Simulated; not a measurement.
The input:

```yaml
crystal:
  lattice:
    - [5.175256, 0.0, 0.0]
    - [0.0, 5.175256, 0.0]
    - [0.0, 0.0, 5.175256]
  atoms:
    - { symbol: Sn, position: [0.0, 0.0, 0.0] }
    - { symbol: Sn, position: [0.5, 0.0, 0.5] }
    - { symbol: Sn, position: [0.5, 0.5, 0.0] }
    - { symbol: Sn, position: [0.0, 0.5, 0.5] }
    - { symbol: O, position: [0.661098, 0.838902, 0.161098] }
    - { symbol: O, position: [0.838902, 0.161098, 0.661098] }
    - { symbol: O, position: [0.161098, 0.661098, 0.838902] }
    - { symbol: O, position: [0.338902, 0.338902, 0.338902] }
    - { symbol: O, position: [0.661098, 0.661098, 0.661098] }
    - { symbol: O, position: [0.838902, 0.338902, 0.161098] }
    - { symbol: O, position: [0.161098, 0.838902, 0.338902] }
    - { symbol: O, position: [0.338902, 0.161098, 0.838902] }
hamiltonian:
  xc: r2scan
  pseudopotentials: { kind: paw }
kpoints:
  mp_grid: { grid: [5, 5, 5] }
  band_path:
    path:
      - [[0.0, 0.0, 0.0], [0.0, 0.5, 0.0], [0.5, 0.5, 0.0], [0.0, 0.0, 0.0], [0.5, 0.5, 0.5], [0.0, 0.5, 0.0]]
      - [[0.5, 0.5, 0.0], [0.5, 0.5, 0.5]]
    npoints: 10
scf:
  occupations: { method: fermi_dirac, width: 0.05 }
  n_extra_bands: 30
output:
  forces: true
  stress: true
  eigenvalues: true
  fatbands: false
  write_density: true
  write_potential: true
  elf: true
  volumetric_format: npy
```

System: SnO₂, space group Pa-3, 12 atoms in the cell.

Computed with an electronic-structure code: r2SCAN, built-in PAW, no spin polarisation, no spin-orbit coupling, 5×5×5 k mesh, 500 eV cutoff.

What will the band structure look like? The path is Γ–X–M–Γ–R–X|M–R.

The bands leave a gap. The gap along this path is 1.12 eV and indirect, from the valence-band top between X and M to the conduction-band bottom at Γ; the smallest direct gap is 1.18 eV, at Γ. At X the top valence band lies only 0.01 eV lower. The top valence band spans 0.6 eV and the lowest conduction band 4.5 eV. The direct gaps are 4.26 eV at X, 5.49 eV at M and 1.18 eV at Γ.

The PAW data sets were made with another functional. LDA, GGA and most meta-GGA functionals understate gaps. The cell is at −9 GPa in this functional. The usual form of SnO2 is rutile.

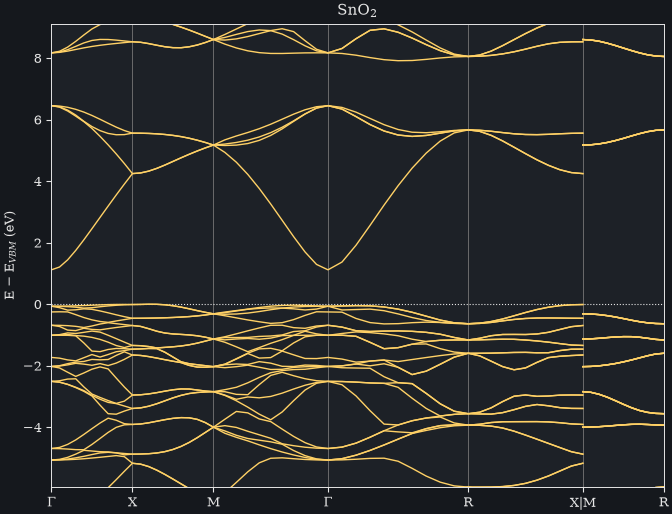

Band structure. Energies are counted from the top of the valence band.

Run time: the r2SCAN band structure behind this (12 atoms in its input) took 14 s of wall time on 4 threads of AMD EPYC 7R43 (Zen 3), with a peak memory of 1.1 GiB. Command: `dft run input.yaml --threads 4 --pin off --max-ram 11264MiB --backend cpu --events-out ev --progress --plain --runs-dir out`. The host was shared, and the program was a development build.
